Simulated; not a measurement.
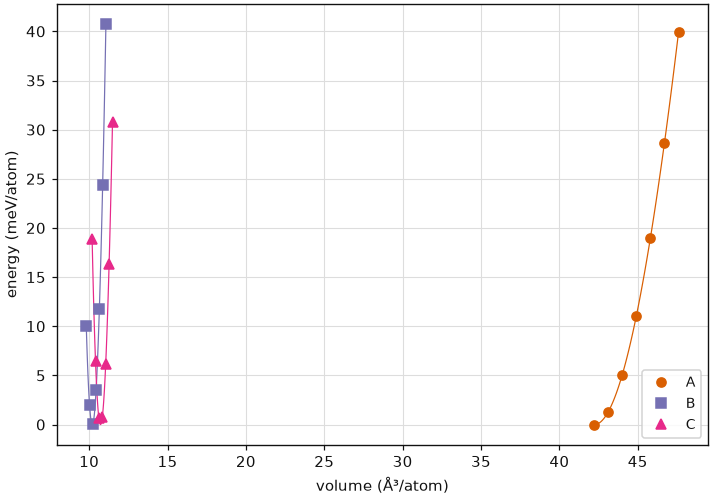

The plot gives the computed energy against volume, with one curve for each compound, for MnO₂, NiO₂ and YbI₂ (all in space group P-3m1 (No. 164)). The labels are replaced by letters.

Calculation: all-electron LAPW DFT, collinear spins; energies at scaled volumes of the given cell, shape and fractions fixed, counted from the fit's minimum, third-order Birch-Murnaghan fit. Level: PBEsol, collinear spin.

```json
{"setting": "occupations", "value": "Fermi–Dirac"}
{"setting": "smearing width", "value": "0.05 eV"}
{"setting": "potentials", "value": "all electron LAPW, scalar relativistic"}
```

Which letter stands for which compound?

Answer. A: YbI2; B: NiO2; C: MnO2.

Note: the fit and the printed pressures may not fully agree, or the minimum may lie near the end of the range (YbI2); the program warns: seeded moment not kept (YbI2, NiO2); the atomic fractions, and in a volume scan the shape, are frozen while scaling, which makes layered, chain and framework solids too stiff.

Timing: 3 timed runs behind this (PBEsol equation of state; inputs of 3 atoms) needed 44 s to 5.7 min of wall time each, on 4 threads of various AMD EPYC and Arm Neoverse processors. The hosts were shared with other jobs. The program was a development build.
